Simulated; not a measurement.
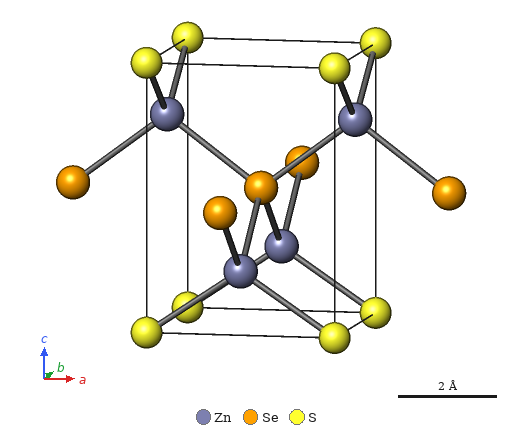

View slightly off an axis, drawn as a ball-and-stick model. The edges of the conventional unit cell are marked. A few atoms beyond the faces are included.

The composition is Zn2SeS.

**To which atoms is each Zn bonded?**

Two Se and two S in a tetrahedral arrangement (about 2.5 Å to Se, 2.4 Å to S).

**What lies around Se?**

Four Zn in a tetrahedral arrangement at about 2.5 Å.

**Describe the bonded network.**

The bonds build a three-dimensional framework.

The cell started as a structure listed in the Materials Project. Earlier steps of the study may have refined or changed the cell and positions. The program was used for an electronic-structure calculation on it.

Cost: the run behind this (4 atoms in its input, 3 SCF iterations) took 32 s of wall time on one thread of AMD EPYC 7R43 (Zen 3), with a peak memory of 0.59 GiB. The host was shared with other jobs. The program was a development build.
